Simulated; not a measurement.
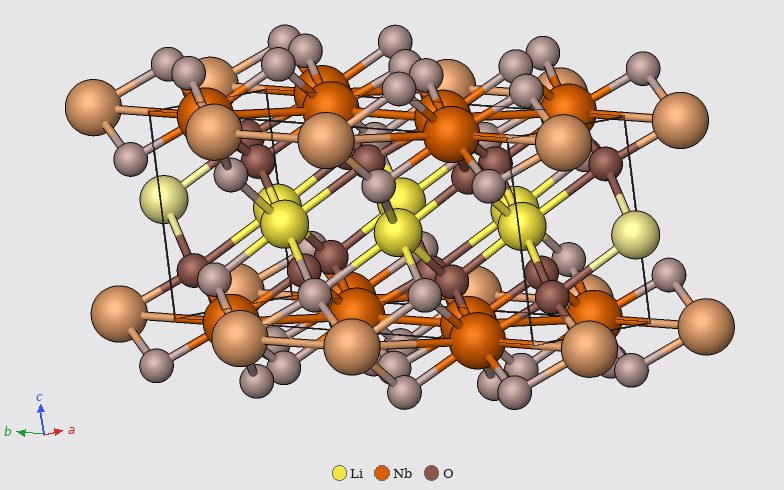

An orthographic ball-and-stick view of the structure, from a general direction. The conventional unit cell is outlined; an atom on or near a face, edge or corner is repeated at each equivalent position. Every bond is drawn to its end, so some atoms lie outside the box, in fainter colours.

Give a description of the structure.

- The structure is one of LiNbO3.
- Space group: C2/m (No. 12). Lattice: base-centred monoclinic.
- Content of the cell: 4 Li, 4 Nb, 12 O (Z = 4).

Provenance: a structure listed in the Materials Project. Earlier steps of the study may have refined or changed the cell and positions. It was the input of a calculation with the program.

Time and hardware: the run behind this needed 2.2 min of wall time on 2 threads of Intel Xeon 6975P-C (Granite Rapids). Shared host; development build.
